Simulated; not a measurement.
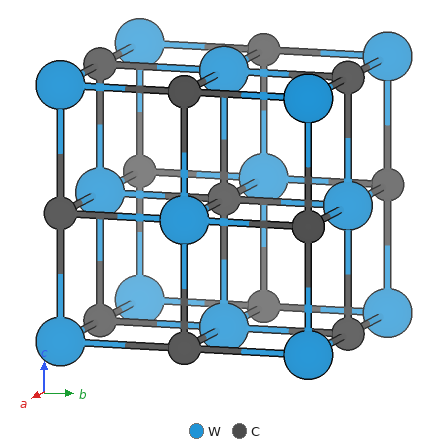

System: WC, space group Fm-3m (No. 225). The picture shows the cell.

The given structure:
```xyz
8
Lattice="4.3454 0.0000 0.0000 0.0000 -4.3454 0.0000 0.0000 0.0000 -4.3454" Properties=species:S:1:pos:R:3 pbc="T T T"
W     0.0000    0.0000    0.0000
W     2.1727   -2.1727    0.0000
W     2.1727    0.0000   -2.1727
W     0.0000   -2.1727   -2.1727
C     2.1727    0.0000    0.0000
C     0.0000   -2.1727    0.0000
C     0.0000    0.0000   -2.1727
C     2.1727   -2.1727   -2.1727
```

How it was computed, with an electronic-structure code: one atom of a crystal moved along a line, all else fixed, by plane-wave density functional theory with PAW datasets, free energies less that of the undisturbed cell, pressure positive in compression; scalar-relativistic. Level: PBEsol, no spin polarisation.

wave cutoff 420 eV; k mesh 14×14×14; occupations Gaussian; smearing width 0.15 eV; k shift (0, 0, 0) (mesh steps); start relaxed; moved atom 1; direction (−1, 0, 0) (Cartesian unit vector).

Describe the result: the energy change, force along the direction (sum over moved atoms) and pressure against displacement. The displacement takes the values −0.300, −0.150, 0.000, 0.075, 0.225 Å.

The energy rises on both sides of the starting structure, which is therefore the lowest of these points. The energy change is 0.5706 eV/cell at displacement −0.300 Å and 0.2601 eV/cell at 0.225 Å; the lowest computed point is at displacement 0.000 Å (0.0000 eV/cell), and no other minimum shows among the points. The force along the direction (sum over moved atoms) falls from 5.35 eV/Å at displacement −0.300 Å to −3.05 eV/Å at 0.225 Å, and changes sign near 0.00 Å. The pressure goes from 5.910 GPa at displacement −0.300 Å to 3.188 GPa at 0.225 Å, not monotonically, with a low of −0.018 GPa at 0.000 Å.

| displacement (Å) | energy change (eV/cell) | force along the direction (sum over moved atoms) (eV/Å) | pressure (GPa) |
| --- | --- | --- | --- |
| −0.300 | 0.5706 | 5.35 | 5.910 |
| −0.150 | 0.0945 | 1.48 | 1.368 |
| 0.000 | 0.0000 | 0.00 | −0.018 |
| 0.075 | 0.0207 | −0.57 | 0.324 |
| 0.225 | 0.2601 | −3.05 | 3.188 |

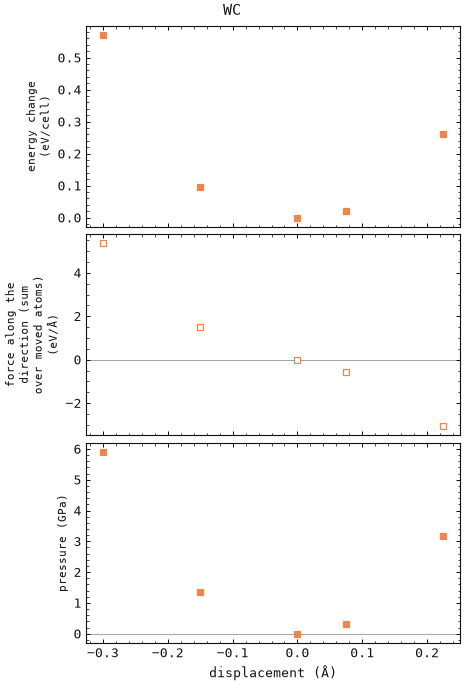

Run times: 5 of the runs behind this (PBEsol single point; inputs of 8 atoms) needed 35 to 99 s of wall time each (median 97 s), on one thread of Arm Neoverse V1. Launch command: `dft run input.yaml --threads 1 --pin off --max-ram 2560MiB --backend cpu --events-out ev --progress --plain --runs-dir out`. The hosts were shared, so the times are rough. The program was a development build.
